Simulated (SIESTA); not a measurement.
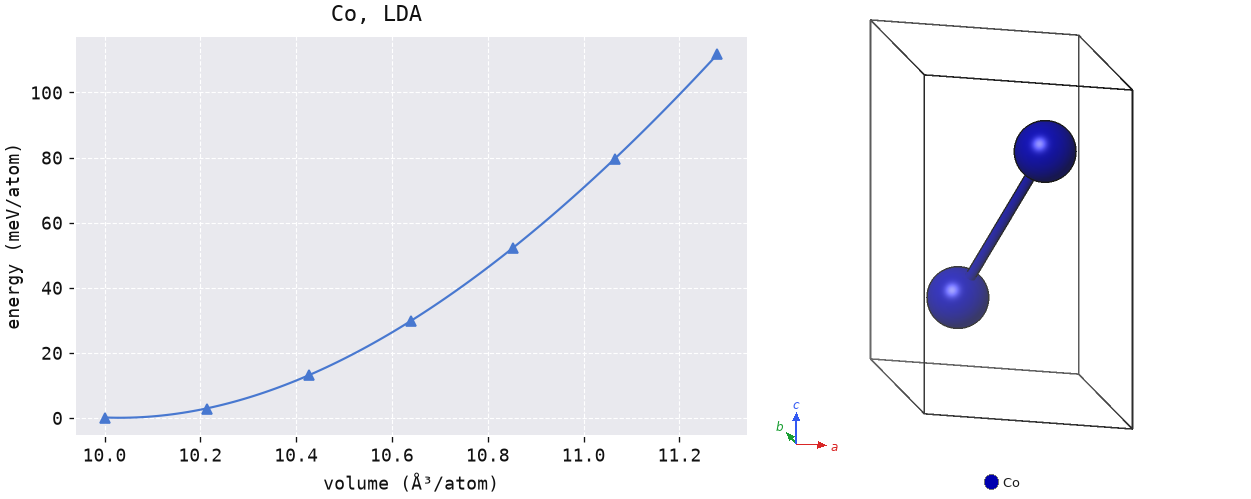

Figure. Energy against volume for Co, space group P6_3/mmc (No. 194). The conventional cell is drawn beside the plot.

A third-order Birch–Murnaghan fit gives V0 = 10.03 Å³/atom, B0 = 292 GPa and B′ = 5.0. The energy rises from 0 meV/atom at volume 10.00 Å³/atom to 112 meV/atom at 11.28 Å³/atom.

Computed with SIESTA 5.4.2: DFT in numerical atomic orbitals with pseudopotentials, collinear spins; energies at scaled volumes of the given cell, shape and fractions fixed, counted from the fit's minimum, third-order Birch-Murnaghan fit. Level: LDA, collinear spin.

```tsv
setting	value
k mesh	9×9×5
occupations	Fermi–Dirac
smearing width	0.05 eV
potentials	PseudoDojo 0.4 standard, converted to PSML, two zetas on semicore shells
program settings	basis DZP, mesh cutoff 800 Ry
```

Cell as given: a = 2.472 Å, b = 2.472 Å, c = 4.021 Å, α = 90.00°, β = 90.00°, γ = 120.00°; 2 atoms.

Note: the fit and the printed pressures may not fully agree, or the minimum may lie near the end of the range; mulliken charges mean little with such far-reaching orbitals; short basis over semicore shells; the atomic fractions, and in a volume scan the shape, are frozen while scaling, which makes layered, chain and framework solids too stiff.

A run of the LDA equation of state behind this (2 atoms in its input) took 5.4 min on one thread of Intel Xeon 6975P-C (Granite Rapids). The host was shared, so the time is rough.
